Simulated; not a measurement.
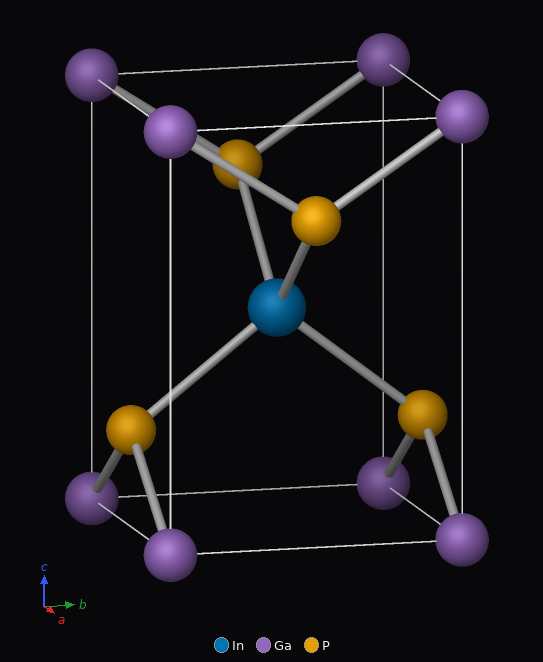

Crystal structure, ball-and-stick style, seen slightly off an axis. The frame is the conventional unit cell; atoms at its boundary are shown with their periodic copies.

The cell measures a = 4.003 Å, b = 4.003 Å, c = 5.718 Å, α = 90.00°, β = 90.00°, γ = 90.00°.

Sticks mark Ga–P up to 2.98 Å, In–P up to 3.19 Å (cut-off distances).

What is the formula unit?

Answer. InGaP₂. The cell holds 1 In, 1 Ga, 2 P, counting shared atoms by their share.

What space-group symmetry does the structure have?

Answer. P-4m2 (No. 115), with In on 1c, Ga on 1a and P on 2g.

How many neighbours does In have, and of what kind?

Answer. Each In has four P in a tetrahedral arrangement at about 2.5 Å.

How do the bonded atoms link up through the crystal?

Answer. The bonds build a three-dimensional framework.

Its origin is a structure listed in the Materials Project, with elements exchanged, so it need not be a known form of the compound. Earlier steps of the study may have refined or changed the cell and positions. A calculation with the program used it as input.

The run behind this (8 atoms in its input, 3 SCF iterations) needed 2.9 min on one thread of Arm Neoverse V2, with a peak memory of 0.85 GiB. The command was `dft run input.yaml --threads 1 --pin off --max-ram 2560MiB --backend cpu --events-out ev --progress --plain --runs-dir out`. The host was shared with other jobs. The program was a development build.
